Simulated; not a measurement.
Structure data:

```xyz
2
Lattice="3.3290 0.0000 0.0000 -1.6645 2.8830 0.0000 0.0000 0.0000 5.1470" Properties=species:S:1:pos:R:3 pbc="T T T"
Zr    0.0000    1.9220    1.2868
Zr    1.6645    0.9610    3.8603
```

**What does this file describe?**

The element is zirconium. Its lattice is primitive hexagonal, its space group P6_3/mmc (No. 194). The prototype is hexagonal close-packed (Mg type). The cell holds two atoms. Zr is coordinated by twelve Zr in an anticuboctahedral arrangement at 3.21 to 3.33 Å. The bonds build a three-dimensional framework.

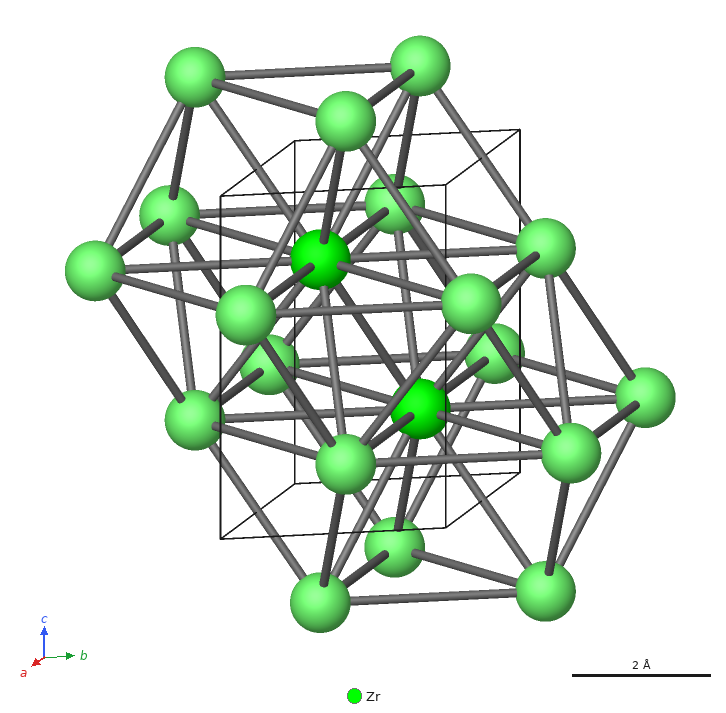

Crystal structure, ball-and-stick style, seen slightly off an axis. The conventional unit cell is drawn as a box. The first bonded neighbours in the surrounding cells are also shown, in fainter colours. Colours: zirconium green.

The structure comes from a structure as deposited in the Crystallography Open Database. The cell was then strained or its atoms displaced on purpose. An electronic-structure calculation with the program was run on it.

At this level of theory the cell isn't at rest (stretched, at -4 GPa), so its distances can differ from those at equilibrium, the more so the softer the solid.

The run behind this (2 atoms in its input) took 23 s (wall time) on one thread (processor not recorded). The program was a development build.
